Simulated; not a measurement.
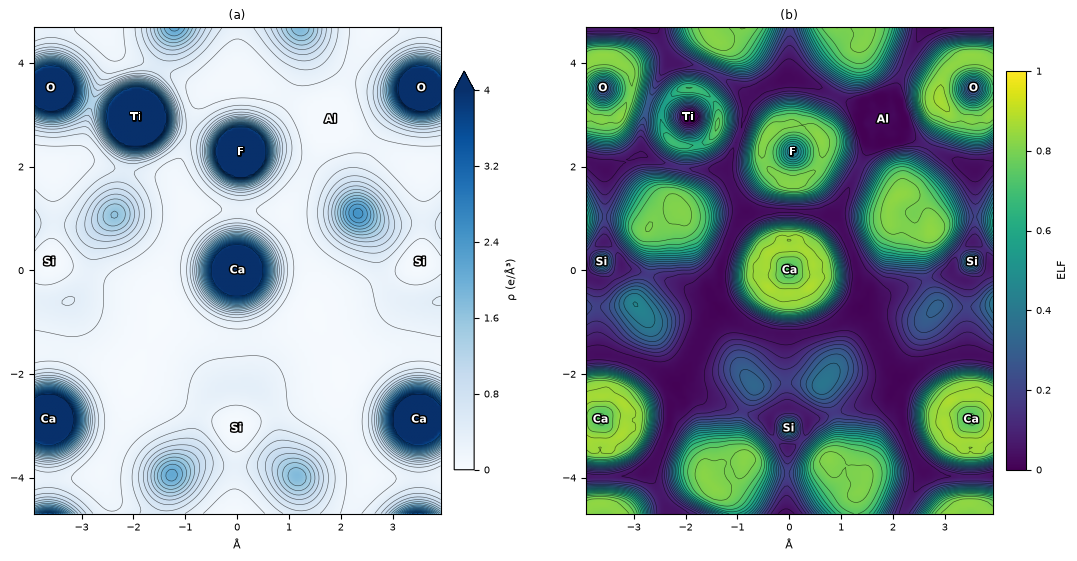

Figure. Ca$_{2}$TiAlSi$_{2}$O$_{9}$F. (a) valence charge density (pseudo); (b) electron localisation function on the (110) plane of the conventional cell.

Space group P1; a structure from a database of computed crystals, not necessarily the ambient phase; not relaxed (largest force 0.4 eV/Å); computed pressure about −6 GPa in this cell; computed without spin polarisation.

Theory: DFT, r2SCAN, plane-wave PAW, default files, scalar-relativistic, frozen cores.

The density is the valence pseudo-density of a PAW calculation; it isn't the true density close to the nuclei.

```
Ca Ti Al Si O F
1.0
     5.42506    0.00000    0.00000
    -1.47293    5.26797    0.00000
    -1.77707   -2.40434    6.49371
Ca Ti Al Si O F
2 1 1 2 9 1
Direct
  0.17100 0.84010 0.75570
  0.82875 0.16149 0.24437
  0.50617 0.49336 0.47818
  0.50106 0.49889 0.00419
  0.17849 0.81020 0.24472
  0.82005 0.19080 0.75685
  0.60641 0.19692 0.88454
  0.18792 0.60984 0.38528
  0.39038 0.80412 0.11470
  0.81385 0.39265 0.61860
  0.25304 0.12005 0.40772
  0.13002 0.25940 0.90800
  0.74372 0.87935 0.59865
  0.86960 0.74146 0.09027
  0.56954 0.42894 0.24652
  0.43001 0.57242 0.76172
```

> What does the map show?

The plane passes through Ca, Ti, Al, Si, O and F nuclei. Atoms just off the plane (O, 0.5 Å away) can leave unmarked features too. Ti–O (1.74 Å): ρ is about 1.3 e/Å³ halfway; the ELF peaks at about 0.80 in the valence shell of O, 0.5 Å from its nucleus, and is about 0.30 at the midpoint: no localised pair shows between them. Al–O (1.84 Å): ρ is about 0.65 e/Å³ halfway; the ELF peaks at about 0.85 in the valence shell of O, 0.6 Å from its nucleus, and is about 0.85 at the midpoint. Al–F (1.85 Å): the density is about 0.53 e/Å³ at the midpoint; the ELF peaks at about 0.85 in the valence shell of F, 0.6 Å from its nucleus, and is about 0.75 at the midpoint. Ti–F (2.13 Å): ρ at the midpoint is about 0.37 e/Å³; the ELF peaks at about 0.80 in the valence shell of F, 0.6 Å from its nucleus, and drops to about 0.05 between the two atoms; no shared electron pair shows on this line. Ca–F (2.29 Å): the density is about 0.26 e/Å³ at the midpoint; the ELF peaks at about 0.80 in the valence shell of F, 0.6 Å from its nucleus, and drops to about 0.05 between the two atoms: an ionic contact with no shared pair. Between the atoms the lowest density in this plane is 0.03 e/Å³. The features right at Ca and Ti lie inside the PAW spheres, where the map follows smoothed inner orbitals and isn't to be read closely.

> Does the calculation give a band gap?

It is gapped, with a Kohn–Sham gap of 3.7 eV on the k-point mesh, an upper bound to the gap of this method.

Cost: the run behind this (16 atoms in its input) took 48 s of wall time on one thread of AMD EPYC 9R45 (Zen 5), with a peak memory of 1.1 GiB. The command was `dft run input.yaml --threads 1 --pin off --max-ram 3072MiB --backend cpu --events-out ev --progress --plain --runs-dir out`. The host was shared, so the time is rough. The program was a development build.
